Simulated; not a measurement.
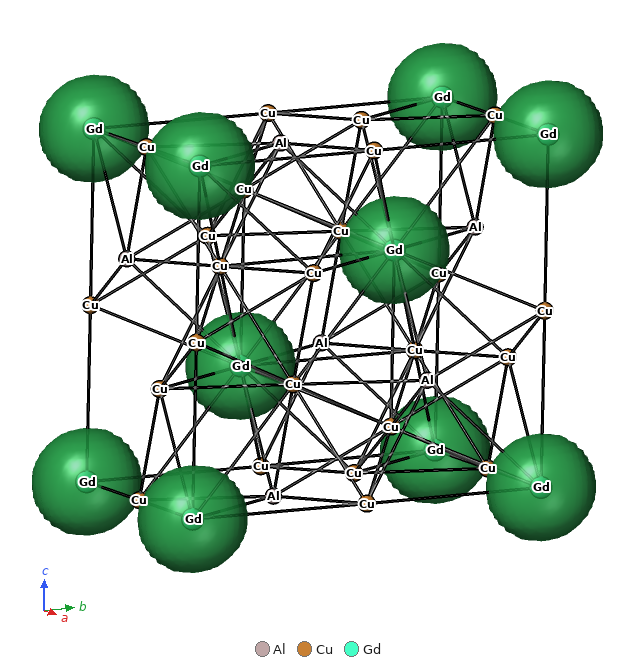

The picture shows: GdAlCu4. Isosurface of the spin density (up minus down) at +0.1 e/Å³ (green), seen slightly off an axis. Sticks mark near contacts.

Space group P-6m2; a cell that goes back to a database of computed crystals (as listed there, or changed since), not necessarily the ambient phase; spin-polarised.

All numbers below come from DFT PBE, scalar-relativistic, plane waves, PAW.

In a PAW calculation such maps are meaningful between the atoms, not at the nuclei.

```cif
data_structure
_symmetry_space_group_name_H-M 'P 1'
_symmetry_Int_Tables_number 1
_cell_length_a 6.5956
_cell_length_b 6.5956
_cell_length_c 6.5956
_cell_angle_alpha 86.076
_cell_angle_beta 86.076
_cell_angle_gamma 86.076
_cell_volume 285.00
loop_
_atom_site_label
_atom_site_type_symbol
_atom_site_fract_x
_atom_site_fract_y
_atom_site_fract_z
_atom_site_occupancy
Al1 Al 0.00000 0.66667 0.33333 1
Al2 Al 0.66667 0.33333 0.00000 1
Al3 Al 0.33333 0.00000 0.66667 1
Cu1 Cu 0.00000 0.33333 0.66667 1
Cu2 Cu 0.66667 0.00000 0.33333 1
Cu3 Cu 0.33333 0.66667 0.00000 1
Cu4 Cu 0.83333 0.33243 0.33424 1
Cu5 Cu 0.50000 0.99910 0.00090 1
Cu6 Cu 0.16667 0.66576 0.66757 1
Cu7 Cu 0.99910 0.00090 0.50000 1
Cu8 Cu 0.66576 0.66757 0.16667 1
Cu9 Cu 0.33243 0.33424 0.83333 1
Cu10 Cu 0.66757 0.16667 0.66576 1
Cu11 Cu 0.33424 0.83333 0.33243 1
Cu12 Cu 0.00090 0.50000 0.99910 1
Gd1 Gd 0.33333 0.33333 0.33333 1
Gd2 Gd 0.00000 0.00000 0.00000 1
Gd3 Gd 0.66667 0.66667 0.66667 1
```

**Describe the spin distribution.**

The largest spin moments sit on Gd: +7.0 μB (×3) in one cell of 18 atoms: parallel moments (a ferromagnetic arrangement) in this solution. The cell of the calculation (18 atoms) carries 22.5 μB of net spin moment.

The PBE single point behind this (18 atoms in its input) took 44 s (wall time) on 8 threads of Arm Neoverse V1, with a peak memory of 2.4 GiB. The command was `dft run input.yaml --threads 8 --pin off --max-ram 14336MiB --backend cpu --events-out ev --progress --plain --runs-dir out`. The host was shared, so the time is rough. The program was a development build.
